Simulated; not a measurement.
System: LiCd, space group Fd-3m (No. 227).

The given structure:
```
Li Cd
1.0
     0.00000    3.33242    3.33242
     3.33242    0.00000    3.33242
     3.33242    3.33242    0.00000
Li Cd
2 2
Direct
  0.25000 0.25000 0.25000
  0.00000 0.00000 0.00000
  0.75000 0.75000 0.75000
  0.50000 0.50000 0.50000
```

Calculation: volume and cell lengths of one structure relaxed by several density functionals; plane waves with PAW datasets, Γ-centred k mesh. All runs: no spin polarisation.

- occupations: Gaussian
- smearing width: 0.1 eV

The space group named is that of the starting cell.

Describe the result: the volume by functional. The cases: PBE+D3(BJ); PBEsol; PBE.

PBE+D3(BJ) gives 17.69 Å³/atom, PBEsol 17.98 Å³/atom and PBE 19.07 Å³/atom.

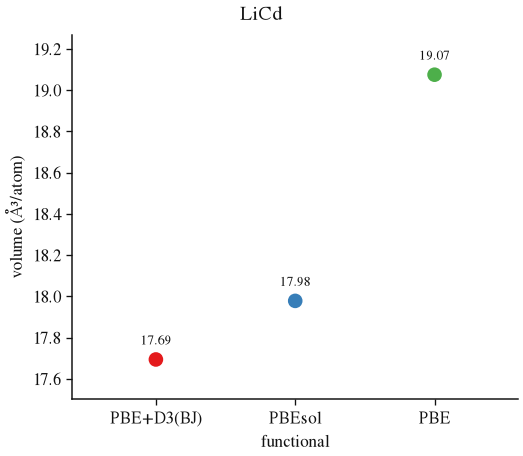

Cost: 3 of the runs behind this (inputs of 4 atoms) took 37 to 64 s of wall time each, on one thread of Intel Xeon Platinum 8259CL (Skylake/Cascade Lake). The hosts were shared, so the times are rough. The program was a development build.
